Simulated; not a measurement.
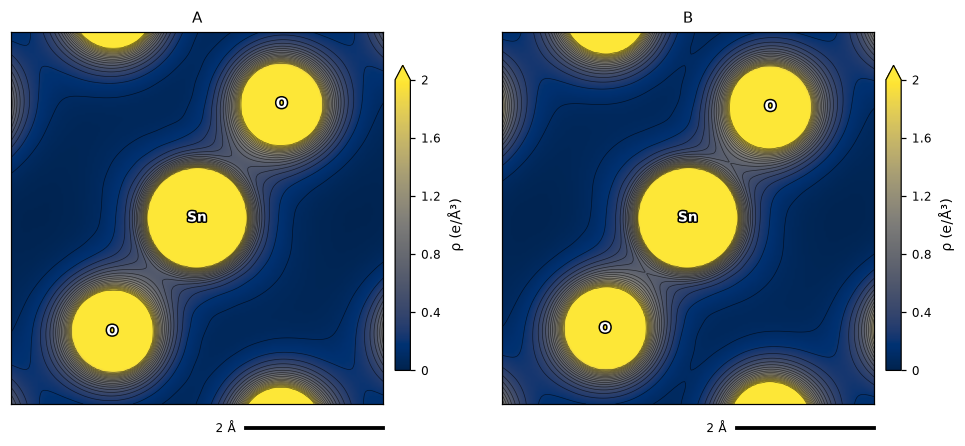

SnO₂. The valence electron density of two cells that differ in size, on the (001) plane of each (indices in the axes of the calculation cell), at one length scale and on one colour scale: A has 11.8 Å³ an atom and B 11.0.

Space group Pnnm; a point of a scan over the structure, not its minimum; PAW files of the earlier set (soft_1).

Level of theory: DFT LDA, scalar-relativistic, plane waves, PAW.

The density is the valence pseudo-density of a PAW calculation; it isn't the true density close to the nuclei.

The larger cell:

```cif
data_structure
_symmetry_space_group_name_H-M 'P 1'
_symmetry_Int_Tables_number 1
_cell_length_a 4.7207
_cell_length_b 4.7207
_cell_length_c 3.1888
_cell_angle_alpha 90.000
_cell_angle_beta 90.000
_cell_angle_gamma 90.000
_cell_volume 71.06
loop_
_atom_site_label
_atom_site_type_symbol
_atom_site_fract_x
_atom_site_fract_y
_atom_site_fract_z
_atom_site_occupancy
Sn1 Sn 0.00000 0.00000 0.00000 1
Sn2 Sn 0.50000 0.50000 0.50000 1
O1 O 0.26132 0.35089 0.00000 1
O2 O 0.23868 0.85089 0.50000 1
O3 O 0.73868 0.64911 0.00000 1
O4 O 0.76132 0.14911 0.50000 1
```

The smaller cell: a = 4.603 Å, b = 4.603 Å, c = 3.109 Å, α = 90.00°, β = 90.00°, γ = 90.00°.

**What changes from the larger cell to the smaller?**

From the larger cell to the smaller, the shortest Sn–O contact goes from 2.07 to 2.01 Å, and the density at its midpoint from 0.63 to 0.7 e/Å³; the pressure goes from −4.2 to 14 GPa; the Kohn–Sham gap goes from 1.5 eV to 2.2 eV.

Time and hardware: two timed runs behind this (LDA single point; inputs of 6 atoms) took 16 s of wall time each, on 2 threads of Arm Neoverse N1. Launch command: `dft run input.yaml --threads 2 --pin off --max-ram 4096MiB --backend cpu --events-out ev --progress --plain --runs-dir out`. The hosts were shared, so the times are rough. The program was a development build.
